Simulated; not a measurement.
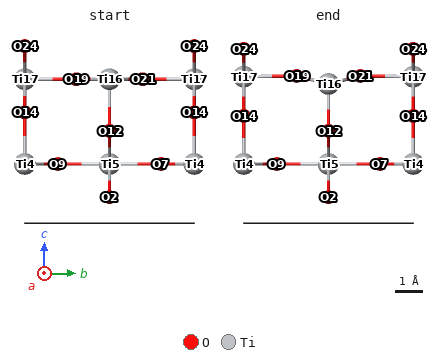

The structure of a slab of composition TiO₂ (cut from the P4_2/mnm phase) before (left) and after (right) a constrained relaxation, at one scale.

The picture is a ball-and-stick view of the cell of the calculation, outlined in the plane, without the vacuum (origin shifted), seen along the a axis.

Case: clean slab, lower planes held. The slab is the (1 1 0) face of TiO2. 12 atoms are held fixed.

Level of theory: DFT PBE+D3(BJ), scalar-relativistic, plane waves, PAW. Set-up: plane-wave cutoff 420 eV; k-point mesh 3 × 3 × 1; occupations gaussian; smearing width 0.05 eV; no spin polarisation; dipole correction; atoms relaxed in a fixed cell; force threshold 0.03 eV/Å; at most 70 steps.

Q: What changed between the two?

A: The energy falls by 2.154 eV per cell of the calculation in 4 accepted moves (5 points after the start). The largest force component left free by the constraints goes from 4 to 0.025 eV/Å. The line search rejected the trial step at point 4 of the run, counted from 0. The largest moves, 0.18 Å, are those of Ti atoms. By element the largest moves are Ti 0.18 Å, O 0.14 Å. The cell doesn't change. Near-neighbour distances that change, for instance: O–Ti 1.984 → 1.802 Å, O–Ti 1.951 → 2.109 Å, O–Ti 1.984 → 1.851 Å, O–Ti 1.951 → 1.824 Å. Bond angles that change, for instance: O–Ti–O 180.0° → 161.8°, O–Ti–O 98.4° → 108.2°, Ti–O–Ti 98.4° → 108.2°.

Timing: a run of the PBE+D3(BJ) relaxation behind this (24 atoms in its input) took 82 s (wall time) on 8 threads of Intel Xeon at 2.7 GHz, with a peak memory of 2 GiB. The command was `dft run input.yaml --threads 8 --pin off --max-ram 20480MiB --backend cpu --events-out ev --progress --plain --runs-dir out`. The host was shared with other jobs. The program was a development build.
